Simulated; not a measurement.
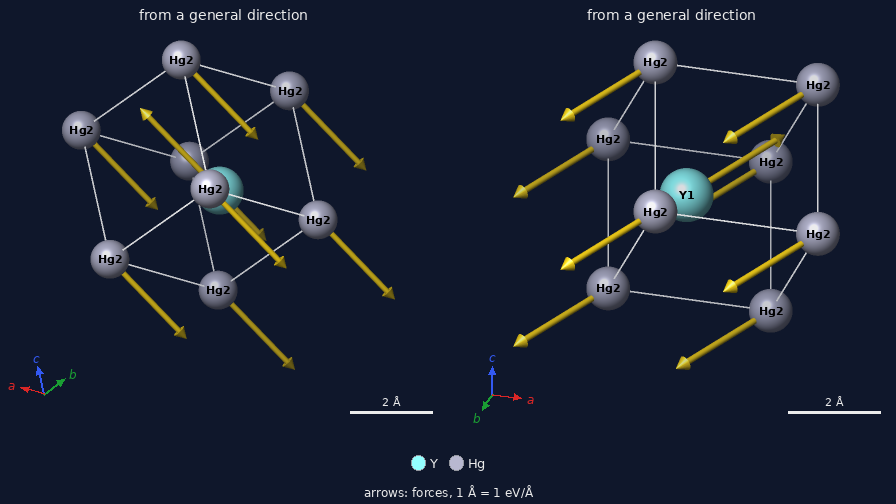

Drawn in the spheres-only manner and seen from two general directions. The wireframe shows the simulation cell. The arrows are the computed forces on the atoms.

System: YHg. All computed values are from DFT LDA, scalar-relativistic, plane waves, PAW. Settings: E_cut = 420 eV, the zone sampled with 14×14×14 points, Gaussian smearing of 0.15 eV, no spin polarisation.

Are the forces small enough to call this converged?

Answer. No. The atoms still feel forces of up to about 2.3 eV/Å, far above a usual threshold of 0.01 to 0.03 eV/Å.

Which atom has the biggest force on it?

Answer. Y1 and Hg2, about 2.3 eV/Å.

It goes back to a structure as deposited in the Crystallography Open Database. The cell was then strained or its atoms displaced on purpose. A calculation with the program used it as input.

The LDA single point behind this (2 atoms in its input) needed 20 s of wall time on one thread (processor not recorded). The program was a development build.
